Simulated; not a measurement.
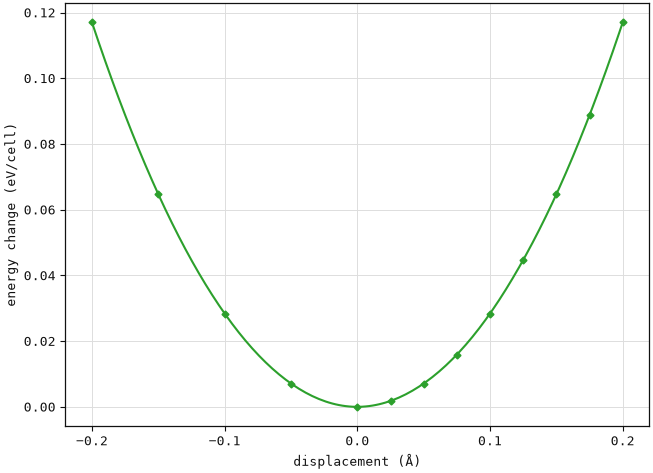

The figure shows the energy change against displacement for BaTiO₃, space group Pm-3m (No. 221).

Starting cell:
```yaml
crystal:
  lattice:
    - [4.01925, 0.00000, 0.00000]
    - [0.00000, 4.01925, 0.00000]
    - [0.00000, 0.00000, 4.01925]
  atoms:
    - { symbol: Ba, position: [0.50000, 0.50000, 0.50000] }
    - { symbol: Ti, position: [0.00000, 0.00000, 0.00000] }
    - { symbol: O, position: [0.50000, 0.00000, 0.00000] }
    - { symbol: O, position: [0.00000, 0.50000, 0.00000] }
    - { symbol: O, position: [0.00000, 0.00000, 0.50000] }
```

How it was computed, with an electronic-structure code: all atoms of one element of a crystal moved along a line, all else fixed, by plane-wave density functional theory with PAW datasets, free energies less that of the undisturbed cell, pressure positive in compression; scalar-relativistic. Level: PBE, no spin polarisation.

- wave cutoff: 420 eV
- k mesh: 8×8×8
- occupations: Gaussian
- smearing width: 0.05 eV
- k shift: (0, 0, 0) (mesh steps)
- start: relaxed
- moved element: Ba
- direction: (0.7071, −0.7071, 0) (Cartesian unit vector)

The points at displacement −0.15, −0.05, 0.1 and 0.2 follow from computed ones by symmetry.

From this curve and the settings, what does the calculation give for the force along the direction (sum over moved atoms), pressure and gap on the k mesh at the same points?

The force along the direction (sum over moved atoms) falls from 1.21 eV/Å at displacement −0.200 Å to −1.21 eV/Å at 0.200 Å, and changes sign near 0.000 Å. The pressure goes from 1.111 GPa at displacement −0.200 Å to 1.111 GPa at 0.200 Å, not monotonically, with a low of 0.002 GPa at 0.000 Å. The gap on the k mesh stays open and runs from 1.764 eV at displacement −0.200 Å to 1.764 eV at 0.200 Å, with its largest value, 1.784 eV, at 0.000 Å.

```tsv
displacement (Å)	force along the direction (sum over moved atoms) (eV/Å)	pressure (GPa)	gap on the k mesh (eV)
-0.200	1.21	1.111	1.764
-0.150	0.88	0.622	1.773
-0.100	0.57	0.276	1.779
-0.050	0.28	0.070	1.783
0.000	0.00	0.002	1.784
0.025	-0.14	0.019	1.784
0.050	-0.28	0.070	1.783
0.075	-0.43	0.156	1.781
0.100	-0.57	0.276	1.779
0.125	-0.73	0.431	1.776
0.150	-0.88	0.622	1.773
0.175	-1.04	0.848	1.769
0.200	-1.21	1.111	1.764
```

Time and hardware: 8 of the runs behind this (PBE single point; inputs of 5 atoms) needed 4.6 to 24 s of wall time each (median 18 s), on one thread of Arm Neoverse V2. Launch command: `dft run input.yaml --threads 1 --pin off --max-ram 2560MiB --backend cpu --events-out ev --progress --plain --runs-dir out`. The hosts were shared, so the times are rough. The program was a development build.
